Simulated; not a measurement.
**CoPd3: densities and their changes**

Space group Pm-3m; the calculation finds a residual pressure of about 2 GPa at this fixed cell; spin-polarised. Net moment 3.2 μB in the 4-atom cell of the calculation; other magnetic orders weren't tried. The cell comes from a database of computed structures, not from a measurement.

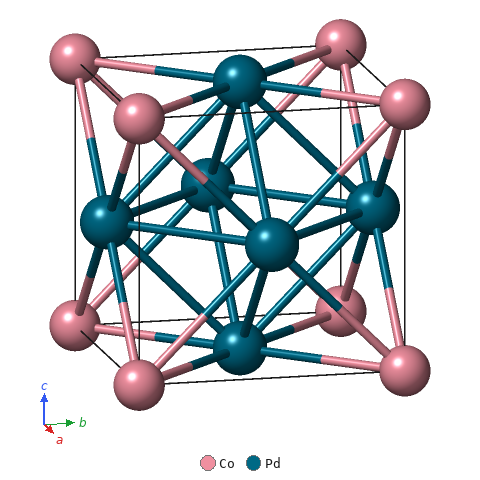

The conventional cell.

The calculation's input:

```
crystal:
  lattice:
    - [3.85037485, 0.0, 0.0]
    - [0.0, 3.85037485, 0.0]
    - [0.0, 0.0, 3.85037485]
  atoms:
    - { symbol: Co, position: [0.0, 0.0, 0.0], spin: 3.0 }
    - { symbol: Pd, position: [0.0, 0.5, 0.5], spin: 1.0 }
    - { symbol: Pd, position: [0.5, 0.0, 0.5], spin: 1.0 }
    - { symbol: Pd, position: [0.5, 0.5, 0.0], spin: 1.0 }
magnetization:
  spin_polarized: true
basis:
  ecutwfc: 500
  fft_grid_basis: typed
kpoints:
  mp_grid: { grid: [10, 10, 10] }
hamiltonian:
  xc: pbe
  pseudopotentials: { kind: paw }
scf:
  occupations: { method: gaussian, width: 0.05 }
output:
  forces: true
  stress: true
  eigenvalues: true
  bader: true
  write_density: true
  volumetric_format: npy
  populations: true
  elf: true
```

Run with:

```sh
dft run input.yaml --threads 2 --pin off --max-ram 4096MiB --backend cpu --events-out ev --progress --plain --runs-dir out
```

The picture shows the conventional cell (a = 3.85 Å, b = 3.85 Å, c = 3.85 Å, α = 90.00°, β = 90.00°, γ = 90.00°).

These are results of an electronic-structure code, DFT PBE, scalar-relativistic, plane waves, PAW, not measurements.

Core electrons are frozen (PAW), so the maps are meaningful between the atoms, not at the nuclei.

Part 1: Bonding charge

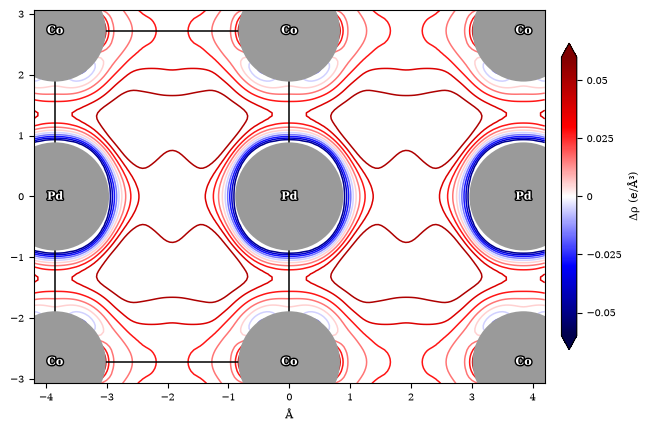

Density of the crystal less the sum of free-atom densities: a map on the (101) plane of the conventional cell, with grey discs over the atomic cores. Cores are masked to 0.8 Å (Co) and 0.9 Å (Pd).

What does the deformation density say about the bonding?

Co–Pd (2.72 Å): Δρ is +0.04 e/Å³ at the midpoint.
- Pd–Pd (2.72 Å): Δρ is +0.05 e/Å³ at the midpoint (this contact isn't in the plane drawn).
- Over the whole cell, outside the masked cores, the largest gain, 0.06 e/Å³, lies 1.6 Å from a palladium nucleus and 2.1 Å from a cobalt one, and the largest loss lies at the edge of the masked core of Pd.
- In all about 0.34 e an atom is rearranged against the free atoms.

Part 2: States by energy

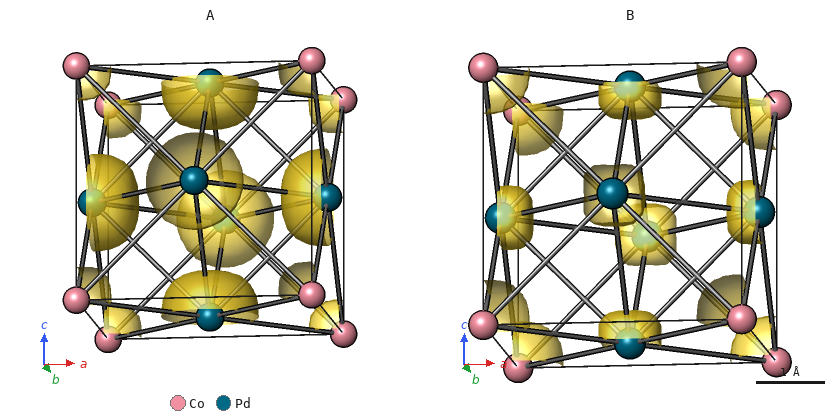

CoPd3: densities of the states in two energy windows, as isosurfaces (each at a level of its own) in the conventional cell.

Match the panels to the energy ranges (zero at the Fermi level): −5.1 to −2.5 eV and 0.0 to +1.2 eV.

Panel A: −5.1 to −2.5 eV, the middle third of the occupied valence band, mainly Pd 4d (80 %) and Co 3d (15 %).
Panel B: 0.0 to +1.2 eV, the empty states just over the Fermi level, mainly Co 3d (55 %) and Pd 4d (40 %).
The characters are Löwdin shares on a minimal set of atomic orbitals.

Part 3: Another level of theory

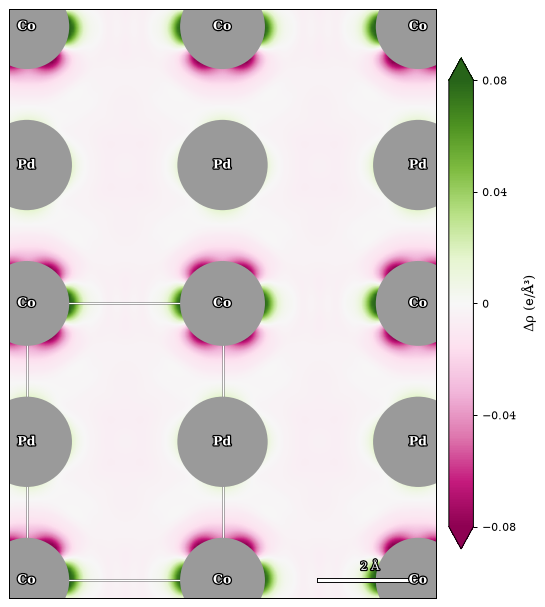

CoPd3: difference of two self-consistent densities at the same geometry, ρ(r2SCAN) − ρ(PBE), on the (101) plane of the conventional cell. Grey discs cover the cores, where the PAW densities can't be compared. Cores are masked to 0.8 Å (Co) and 0.9 Å (Pd).

Both runs: unnamed code, scalar-relativistic, plane waves and PAW, same cutoff, k-points and PAW files (made with PBE).

What differs between the two levels of theory?

Against PBE, and outside the masked cores, the largest gain lies at the edge of the masked core of Co, and the largest loss lies at the edge of the masked core of Co.
Bader charges are Co +0.47 and Pd −0.16 e with PBE and Co +0.59 and Pd −0.20 e with r2SCAN. Among metals such charges hang on how the charge between the atoms is shared out.
At this volume the pressure is 2 GPa with PBE and 0 GPa with r2SCAN.
The integrated |spin density| goes from 3.4 to 3.6 μB in the cell of the calculation.

Part 4: Change of volume

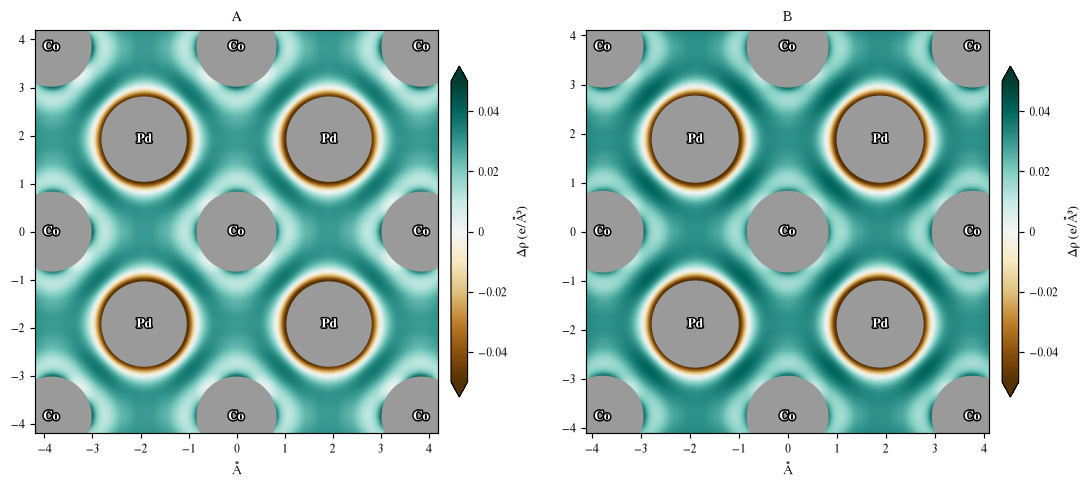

CoPd3: deformation density on the (100) plane of the conventional cell at two volumes, with the same fractional coordinates and one colour scale. Grey discs cover the cores. Panel B has 94 % of the volume of panel A.

How do bonds, bonding charge and pressure respond to this change of volume?

From A to B, Co–Pd goes from 2.72 to 2.67 Å, and Δρ at its midpoint from +0.036 to +0.040 e/Å³.
- The pressure is 2 GPa in A and 15 GPa in B.
- The rearranged charge is 0.34 e an atom in A and 0.34 e in B.
- The net moment is 3.16 μB a cell in A and 3.06 μB in B.

Part 5: Putting it together

The two pressures give a mean stiffness −ΔP/Δln V of about 213 GPa over this range, with the atoms held at their fractional positions.

Run times: 61 s (base cell), 23 s (state densities), 6.2 min (r2SCAN) and 51 s (scaled cell), on 2 threads of Arm Neoverse N1, on a shared host.
